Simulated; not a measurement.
```yaml
crystal:
  lattice:
    - [5.03389, 0.00000, 0.00000]
    - [-2.51695, 4.35948, 0.00000]
    - [0.00000, 0.00000, 13.26431]
  atoms:
    - { symbol: Ti, position: [0.00000, 0.00000, 0.15106] }
    - { symbol: Ti, position: [0.66667, 0.33333, 0.48439] }
    - { symbol: Ti, position: [0.33333, 0.66667, 0.81773] }
    - { symbol: Ti, position: [0.60369, 0.00000, 0.00000] }
    - { symbol: Ti, position: [0.27036, 0.33333, 0.33333] }
    - { symbol: Ti, position: [0.93703, 0.66667, 0.66667] }
    - { symbol: Ti, position: [0.00000, 0.60369, 0.00000] }
    - { symbol: Ti, position: [0.66667, 0.93703, 0.33333] }
    - { symbol: Ti, position: [0.33333, 0.27036, 0.66667] }
    - { symbol: Ti, position: [0.66667, 0.33333, 0.18227] }
    - { symbol: Ti, position: [0.33333, 0.66667, 0.51561] }
    - { symbol: Ti, position: [0.00000, 0.00000, 0.84894] }
    - { symbol: Ti, position: [0.39631, 0.39631, 0.00000] }
    - { symbol: Ti, position: [0.06297, 0.72964, 0.33333] }
    - { symbol: Ti, position: [0.72964, 0.06297, 0.66667] }
    - { symbol: Si, position: [0.33333, 0.66667, 0.16667] }
    - { symbol: Si, position: [0.00000, 0.00000, 0.50000] }
    - { symbol: Si, position: [0.66667, 0.33333, 0.83333] }
```

Space group R32; a cell that goes back to a database of computed crystals (as listed there, or changed since), not necessarily the ambient phase; computed without spin polarisation.

Computed with an electronic-structure code, DFT r2SCAN, scalar-relativistic, plane waves, PAW.

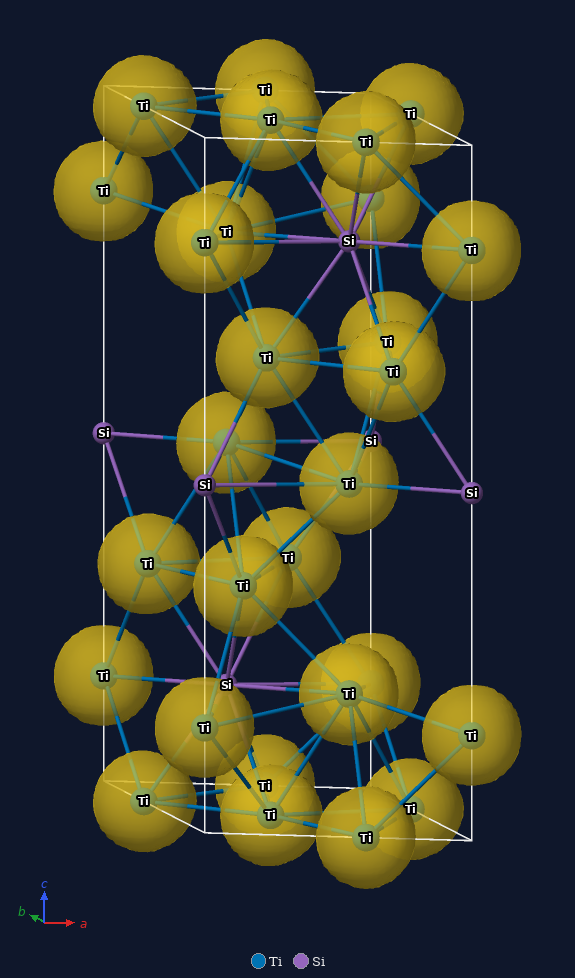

Ti5Si. Isosurface of the valence electron density at 0.5 e/Å³ (yellow), seen slightly off an axis. Sticks mark near contacts.

In a PAW calculation such maps are meaningful between the atoms, not at the nuclei.

### How is the density connected at this value?

At this value the density breaks into separate islands; it holds about 70 % of the electrons treated as valence (semicore included). It bridges none of the near contacts. It is pinched off along the shortest Ti–Ti (2.67 Å), Ti–Si (2.70 Å), Ti–Ti (2.83 Å) and Ti–Ti (2.87 Å) contacts. On the grid the lowest density along these lines, outside the cores, is 0.24 e/Å³ (Ti–Ti, 2.67 Å), 0.26 e/Å³ (Ti–Si, 2.70 Å), 0.18 e/Å³ (Ti–Ti, 2.83 Å) and 0.22 e/Å³ (Ti–Ti, 2.87 Å).
